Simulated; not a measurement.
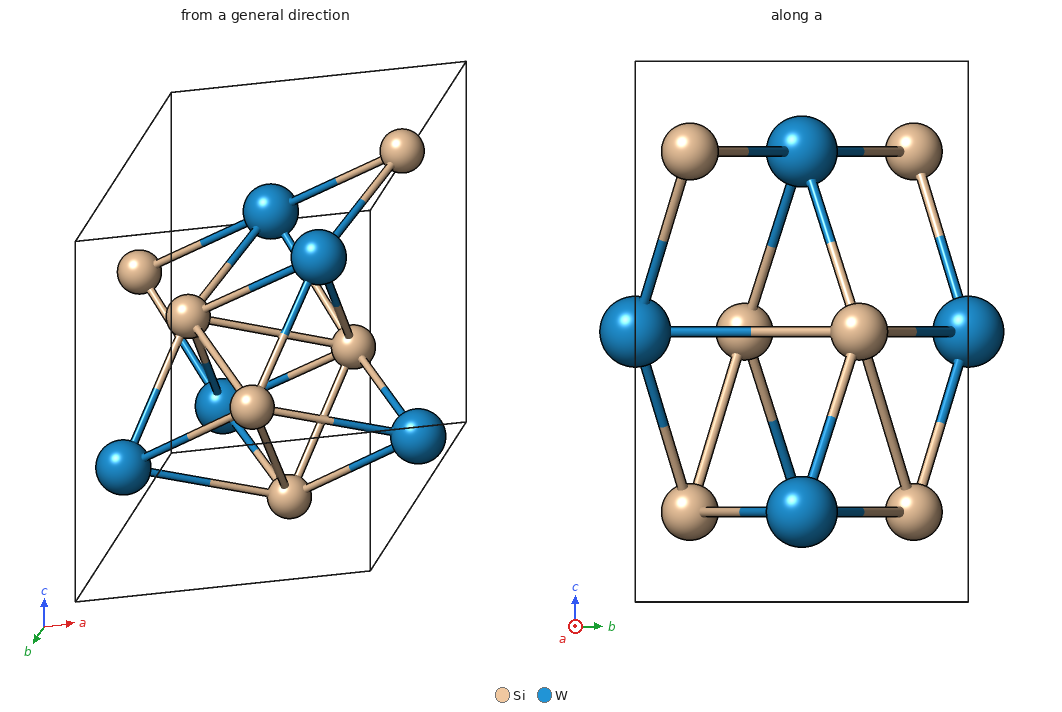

This ball-and-stick model is shown from a general direction and along the a axis. Lines trace the edges of the conventional unit cell.

Question: Determine the stoichiometry.

Answer: Si₂W. The cell holds 6 Si, 3 W, counting shared atoms by their share.

Question: What are the crystal system and the lattice centring?

Answer: Primitive hexagonal.

Question: Determine the space group.

Answer: P6_222 (No. 180), with Si on 6j and W on 3d.

The initial geometry was a structure listed in the Materials Project. The cell was then strained or its atoms displaced on purpose. A calculation with the program used it as input.

At this level of theory the run's own cell isn't at rest (compressed, at 30 GPa), so its distances can differ from those at equilibrium, the more so the softer the solid.

Run time: the PBEsol single point behind this (9 atoms in its input) needed 4.4 s of wall time on 2 threads of AMD EPYC 9R45 (Zen 5), with a peak memory of 0.53 GiB. The host was shared with other jobs. The program was a development build.
